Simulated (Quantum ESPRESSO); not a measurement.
Electronic-structure run, with input and output: MoS$_{2}$ (part 2 of 2)

The same run, continued: MoS$_{2}$ (P-6m2, 3 atoms in the cell); Kohn-Sham DFT of a periodic cell, LDA, GBRV 1.5 LDA, no spin polarisation (Quantum ESPRESSO 7.5); cutoff 612.26 eV, 10×10×2 k-mesh, fermi-dirac of 0.05 eV. The structure derives from a Materials Project entry.

Geometry of the input (Å; fractional positions):
```
3.1841  0.0000  0.0000
-1.5921  2.7575  0.0000
0.0000  0.0000  17.3346
Mo 0.0000  0.0000  0.0000
S  0.3333  0.6667  0.9105
S  0.3333  0.6667  0.0895
```

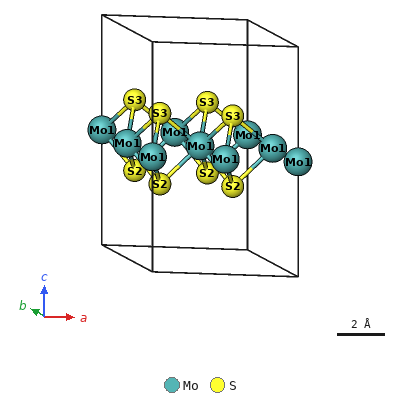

**Figure 1.** The structure (ball-and-stick view of the 2 × 2 repeat of the cell, with the vacuum cut short, seen slightly off an axis; atoms are numbered from 1 in the order of the input). An atom can appear more than once, as a periodic image.

Log, continued:
```
     total energy              =    -187.88103179 Ry
     estimated scf accuracy    <       0.03760886 Ry

     iteration #  4     ecut=    45.00 Ry     beta= 0.50
     Davidson diagonalization with overlap
     ethr =  1.45E-04,  avg # of iterations =  1.2

     negative rho (up, down):  8.470E-04 0.000E+00

     total energy              =    -187.88572327 Ry
     estimated scf accuracy    <       0.00068879 Ry

     iteration #  5     ecut=    45.00 Ry     beta= 0.50
     Davidson diagonalization with overlap
     ethr =  2.65E-06,  avg # of iterations = 10.8

     negative rho (up, down):  8.474E-04 0.000E+00

     total energy              =    -187.88590789 Ry
     estimated scf accuracy    <       0.00007223 Ry

     iteration #  6     ecut=    45.00 Ry     beta= 0.50
     Davidson diagonalization with overlap
     ethr =  2.78E-07,  avg # of iterations =  2.4

     negative rho (up, down):  8.468E-04 0.000E+00

     total energy              =    -187.88593056 Ry
     estimated scf accuracy    <       0.00000350 Ry

     iteration #  7     ecut=    45.00 Ry     beta= 0.50
     Davidson diagonalization with overlap
     ethr =  1.35E-08,  avg # of iterations =  4.4

     negative rho (up, down):  8.464E-04 0.000E+00

     total energy              =    -187.88593339 Ry
     estimated scf accuracy    <       0.00000017 Ry

     iteration #  8     ecut=    45.00 Ry     beta= 0.50
     Davidson diagonalization with overlap
     ethr =  6.69E-10,  avg # of iterations =  4.6

     negative rho (up, down):  8.463E-04 0.000E+00

     total energy              =    -187.88593347 Ry
     estimated scf accuracy    <       0.00000003 Ry

     iteration #  9     ecut=    45.00 Ry     beta= 0.50
     Davidson diagonalization with overlap
     ethr =  9.84E-11,  avg # of iterations =  2.9

     negative rho (up, down):  8.462E-04 0.000E+00

     total energy              =    -187.88593348 Ry
     estimated scf accuracy    <          1.8E-09 Ry

     iteration # 10     ecut=    45.00 Ry     beta= 0.50
     Davidson diagonalization with overlap
     ethr =  6.96E-12,  avg # of iterations =  4.4

     negative rho (up, down):  8.462E-04 0.000E+00

     End of self-consistent calculation

          k = 0.0000 0.0000 0.0000 (  5193 PWs)   bands (ev):

   -61.1769 -35.3781 -35.1643 -35.1643 -14.5101 -13.1504  -6.0876  -3.1233
    -3.1233  -2.1900  -1.9969  -1.9969  -0.4219   2.3061   2.3061   2.5979
     2.5979   4.9421   5.3694   5.5923

          k = 0.0000 0.0000-0.1221 (  5218 PWs)   bands (ev):

   -61.1769 -35.3781 -35.1643 -35.1643 -14.5101 -13.1504  -6.0876  -3.1233
    -3.1233  -2.1900  -1.9969  -1.9969  -0.4219   2.3061   2.3061   2.5979
     2.5979   5.0785   5.0901   5.7801

          k = 0.0000 0.1535 0.0000 (  5267 PWs)   bands (ev):

   -61.1734 -35.3709 -35.2013 -35.1727 -14.3619 -13.0914  -5.9220  -3.4402
    -2.9682  -2.8536  -2.2252  -1.5538  -0.5036   2.1252   2.2124   2.4310
     2.5620   5.1979   5.5607   6.1093

          k = 0.0000 0.1535-0.1221 (  5264 PWs)   bands (ev):

   -61.1734 -35.3709 -35.2013 -35.1727 -14.3619 -13.0914  -5.9220  -3.4402
    -2.9682  -2.8536  -2.2252  -1.5538  -0.5036   2.1252   2.2125   2.4310
     2.5619   5.2739   5.3994   6.3662

          k = 0.0000 0.3070 0.0000 (  5281 PWs)   bands (ev):

   -61.1639 -35.3519 -35.2970 -35.1946 -13.9512 -12.9284  -5.5605  -4.0711
    -3.6445  -2.7190  -2.5494  -1.5560  -0.8849   1.7658   2.0802   2.1831
     3.0945   5.7693   6.1038   6.7877

          k = 0.0000 0.3070-0.1221 (  5270 PWs)   bands (ev):

   -61.1639 -35.3519 -35.2970 -35.1946 -13.9512 -12.9284  -5.5605  -4.0711
    -3.6445  -2.7190  -2.5494  -1.5560  -0.8849   1.7658   2.0802   2.1831
     3.0945   5.8438   5.9603   6.9942

          k = 0.0000 0.4606 0.0000 (  5249 PWs)   bands (ev):

   -61.1522 -35.4132 -35.3284 -35.2216 -13.3835 -12.7064  -5.5882  -4.4095
    -4.3391  -3.2053  -2.0143  -1.9041  -1.3777   1.8043   1.8044   2.7168
     3.5600   6.5326   6.8578   7.4418

          k = 0.0000 0.4606-0.1221 (  5248 PWs)   bands (ev):

   -61.1522 -35.4132 -35.3284 -35.2216 -13.3835 -12.7064  -5.5882  -4.4095
    -4.3391  -3.2053  -2.0143  -1.9041  -1.3777   1.8043   1.8044   2.7167
     3.5600   6.6199   6.7042   7.6675

          k = 0.0000 0.6141 0.0000 (  5223 PWs)   bands (ev):

   -61.1427 -35.5057 -35.3093 -35.2432 -12.8513 -12.5054  -6.0343  -5.0054
    -4.4132  -3.5374  -2.1730  -1.5888  -1.3094   1.7373   2.0944   3.2186
     3.8223   6.2716   7.2251   7.3647

          k = 0.0000 0.6141-0.1221 (  5220 PWs)   bands (ev):

   -61.1427 -35.5057 -35.3093 -35.2432 -12.8513 -12.5054  -6.0343  -5.0054
    -4.4132  -3.5374  -2.1730  -1.5888  -1.3094   1.7373   2.0944   3.2186
     3.8223   6.2721   7.2199   7.3772

          k = 0.0000-0.7676 0.0000 (  5242 PWs)   bands (ev):

   -61.1391 -35.5407 -35.3020 -35.2515 -12.6226 -12.4223  -6.2515  -5.2350
    -4.5176  -3.6537  -2.2598  -1.4367  -1.0793   1.7646   2.2854   3.3842
     3.9007   5.5731   7.3263   7.7170

          k = 0.0000-0.7676-0.1221 (  5212 PWs)   bands (ev):

   -61.1390 -35.5407 -35.3020 -35.2515 -12.6226 -12.4223  -6.2515  -5.2350
    -4.5176  -3.6537  -2.2598  -1.4367  -1.0793   1.7646   2.2854   3.3842
     3.9007   5.5731   7.3262   7.7178

          k = 0.1330 0.2303 0.0000 (  5277 PWs)   bands (ev):

   -61.1668 -35.3578 -35.2649 -35.1905 -14.0821 -12.9800  -5.6462  -3.9012
    -3.3535  -2.7655  -2.7011  -1.3518  -0.7397   1.8263   1.9821   2.1606
     3.0243   5.6004   5.9305   6.6509

          k = 0.1330 0.2303-0.1221 (  5260 PWs)   bands (ev):

   -61.1668 -35.3578 -35.2649 -35.1905 -14.0821 -12.9800  -5.6462  -3.9012
    -3.3535  -2.7655  -2.7011  -1.3518  -0.7397   1.8263   1.9821   2.1606
     3.0243   5.6580   5.8134   6.8298

          k = 0.1330 0.3838 0.0000 (  5250 PWs)   bands (ev):

   -61.1562 -35.3643 -35.3365 -35.2214 -13.5898 -12.7845  -5.4314  -4.2909
    -4.0300  -3.3713  -2.3656  -1.4888  -1.1936   1.5665   1.9908   2.2135
     3.5715   6.3044   6.6119   7.3259

          k = 0.1330 0.3838-0.1221 (  5266 PWs)   bands (ev):

   -61.1562 -35.3644 -35.3366 -35.2215 -13.5898 -12.7845  -5.4314  -4.2909
    -4.0301  -3.3713  -2.3656  -1.4888  -1.1936   1.5665   1.9908   2.2135
     3.5714   6.3931   6.4638   7.4759

          k = 0.1330 0.5373 0.0000 (  5224 PWs)   bands (ev):

   -61.1456 -35.4619 -35.3152 -35.2525 -13.0293 -12.5652  -5.7374  -4.8098
    -4.2825  -3.6018  -2.2537  -1.8928  -1.2531   1.6639   2.0430   2.7781
     3.8468   6.9316   7.3683   7.4561

          k = 0.1330 0.5373-0.1221 (  5240 PWs)   bands (ev):

   -61.1456 -35.4619 -35.3152 -35.2525 -13.0293 -12.5653  -5.7374  -4.8098
    -4.2825  -3.6018  -2.2537  -1.8928  -1.2531   1.6639   2.0430   2.7781
     3.8468   6.9521   7.2972   7.4946

          k = 0.1330 0.6908 0.0000 (  5219 PWs)   bands (ev):

   -61.1390 -35.5214 -35.3020 -35.2717 -12.6322 -12.4142  -6.0579  -5.2976
    -4.4311  -3.6452  -2.1988  -2.1167  -0.9621   1.7842   2.2861   3.3025
     3.7453   5.9413   7.8719   8.0012

          k = 0.1330 0.6908-0.1221 (  5218 PWs)   bands (ev):

   -61.1390 -35.5214 -35.3020 -35.2717 -12.6322 -12.4142  -6.0579  -5.2976
    -4.4311  -3.6452  -2.1988  -2.1167  -0.9621   1.7842   2.2861   3.3025
     3.7453   5.9414   7.8701   8.0063

          k = 0.2659 0.4606 0.0000 (  5241 PWs)   bands (ev):

   -61.1467 -35.4329 -35.3175 -35.2686 -13.0968 -12.5852  -5.5360  -4.6917
    -4.1594  -3.7661  -2.7135  -1.6248  -1.2500   1.5704   2.0785   2.3936
     3.9660   7.0676   7.3765   7.9264

          k = 0.2659 0.4606-0.1221 (  5238 PWs)   bands (ev):

   -61.1467 -35.4329 -35.3175 -35.2686 -13.0968 -12.5852  -5.5360  -4.6917
    -4.1594  -3.7661  -2.7135  -1.6248  -1.2500   1.5704   2.0785   2.3936
     3.9660   7.1439   7.2445   7.9850

          k = 0.2659 0.6141 0.0000 (  5204 PWs)   bands (ev):

   -61.1390 -35.4808 -35.3137 -35.3020 -12.6475 -12.4011  -5.6760  -5.3887
    -4.1583  -3.6645  -3.1307  -2.0518  -0.9926   1.7300   2.3344   2.7314
     4.0839   6.7405   8.0198   8.1691

          k = 0.2659 0.6141-0.1221 (  5216 PWs)   bands (ev):

   -61.1390 -35.4808 -35.3137 -35.3021 -12.6475 -12.4011  -5.6760  -5.3887
    -4.1583  -3.6645  -3.1307  -2.0518  -0.9926   1.7300   2.3344   2.7314
     4.0839   6.7409   8.0307   8.1434

          k = 0.2659 0.7676 0.0000 (  5190 PWs)   bands (ev):

   -61.1361 -35.4975 -35.3323 -35.2961 -12.4603 -12.3238  -5.6963  -5.6572
    -4.3674  -3.5310  -3.1714  -2.3146  -0.7376   1.5395   2.7216   2.8884
     4.0803   6.1370   8.2284   8.6989

          k = 0.2659 0.7676-0.1221 (  5208 PWs)   bands (ev):

   -61.1361 -35.4976 -35.3323 -35.2962 -12.4603 -12.3238  -5.6963  -5.6572
    -4.3674  -3.5310  -3.1714  -2.3146  -0.7376   1.5395   2.7215   2.8884
     4.0803   6.1370   8.2285   8.6975

          k = 0.3989 0.6908 0.0000 (  5200 PWs)   bands (ev):

   -61.1350 -35.4639 -35.3803 -35.2939 -12.3969 -12.2846  -5.8182  -5.3020
    -4.2826  -3.9028  -3.4074  -2.4201  -0.6160   1.3089   2.6416   2.9592
     4.3460   6.6260   7.3160   8.8266

          k = 0.3989 0.6908-0.1221 (  5212 PWs)   bands (ev):

   -61.1350 -35.4639 -35.3803 -35.2939 -12.3969 -12.2846  -5.8182  -5.3020
    -4.2826  -3.9028  -3.4074  -2.4201  -0.6160   1.3089   2.6416   2.9592
     4.3460   6.6261   7.3161   8.8242

     the Fermi energy is     0.4186 ev

!    total energy              =    -187.88593348 Ry
     estimated scf accuracy    <          1.2E-10 Ry
     smearing contrib. (-TS)   =      -0.00000000 Ry
     internal energy E=F+TS    =    -187.88593348 Ry

     The total energy is F=E-TS. E is the sum of the following terms:
     one-electron contribution =    -901.97741393 Ry
     hartree contribution      =     451.90234170 Ry
     xc contribution           =     -36.06544459 Ry
     ewald contribution        =     298.25458333 Ry

     convergence has been achieved in  10 iterations

     negative rho (up, down):  8.462E-04 0.000E+00

     Forces acting on atoms (cartesian axes, Ry/au):

     atom    1 type  1   force =     0.00000000    0.00000000    0.00000000
     atom    2 type  2   force =    -0.00000000   -0.00000000    0.01519278
     atom    3 type  2   force =     0.00000000   -0.00000000   -0.01519278

     Total force =     0.021486     Total SCF correction =     0.000014

     Computing stress (Cartesian axis) and pressure

     negative rho (up, down):  8.462E-04 0.000E+00
          total   stress  (Ry/bohr**3)                   (kbar)     P=      -20.92
  -0.00016807   0.00000000  -0.00000000          -24.72        0.00       -0.00
   0.00000000  -0.00016807   0.00000000            0.00      -24.72        0.00
  -0.00000000   0.00000000  -0.00009040           -0.00        0.00      -13.30

=------------------------------------------------------------------------------=
   JOB DONE.
=------------------------------------------------------------------------------=
```

Key numbers:

```csv
quantity,value
outcome,converged
space group (tolerance 0.01 Å),P-6m2 (187)
electrons treated,26
free energy,−2556.3184 eV
Fermi energy,0.419 eV
gap on the k-point mesh,1.73 eV
gap on the band path,1.58 eV
pressure,−2.09 GPa
largest force (length of the vector),0.391 eV/Å
hardware,"2 threads of Intel Xeon (Sapphire Rapids), 16 GiB of memory available, shared host"
wall time,79 s (CPU time 2.6 min)
peak memory,0.62 GiB
```

Notes:

Further notes kept with the run: eigenvalues not converged. Notes on the run: negative rho.
